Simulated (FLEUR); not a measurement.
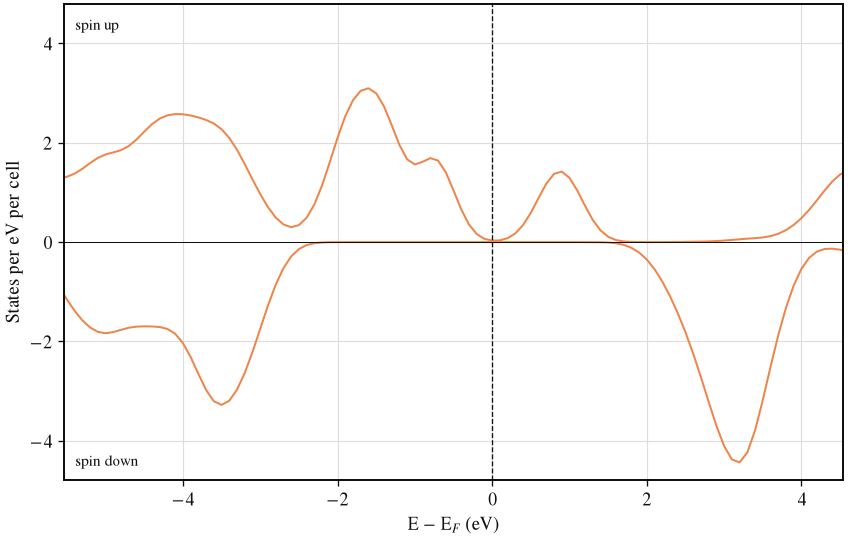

Density of states. Energies are counted from the Fermi level. Spin-down states are drawn negative. The DOS curve is built from the levels of the k mesh with Gaussians 0.55 eV wide, which also blur the band edges; ripples of that width can come from the mesh.

System: CrBr₂, space group C2/m, 3 atoms in the primitive cell; a = 4.17 Å, b = 4.17 Å, c = 6.51 Å, α = 95.76°, β = 95.76°, γ = 52.12°.

Method: r2SCAN, all-electron, collinear spin, ferromagnetic start, no spin-orbit coupling, 8×8×4 k mesh (FLEUR).

### Is there a gap at the Fermi level, and how wide?

There is a gap; over the k points computed it is 1.08 eV (indirect; the smallest direct gap on the k mesh is 1.27 eV).

### Is the cell magnetic? Give the net moment.

The two spin channels differ: the cell has a net moment of 4.0 μB, with spin up in the majority.

The run ends ferromagnetic, with 4.00 μB a cell. The meta-GGA is that of a development version, with a GGA for the radial functions and cores and without core tails. Spin-orbit coupling is left out, which matters for Br. The magnetic state is the one that this start led to; another may lie lower. LDA, GGA and most meta-GGA functionals understate gaps. The cell is a database's computed one.

Cost: a run of the r2SCAN band structure behind this (3 atoms in its input) needed 12 min on 4 MPI ranks of Arm Neoverse N1. Command: `inpgen -f crystal.txt -profile fastHighL; mpirun -n 4 fleur_MPI -pe_per_kpt 1; mpirun -n 4 fleur_MPI -pe_per_kpt 1 (bands)`. The host was shared with other jobs, which can slow a run.
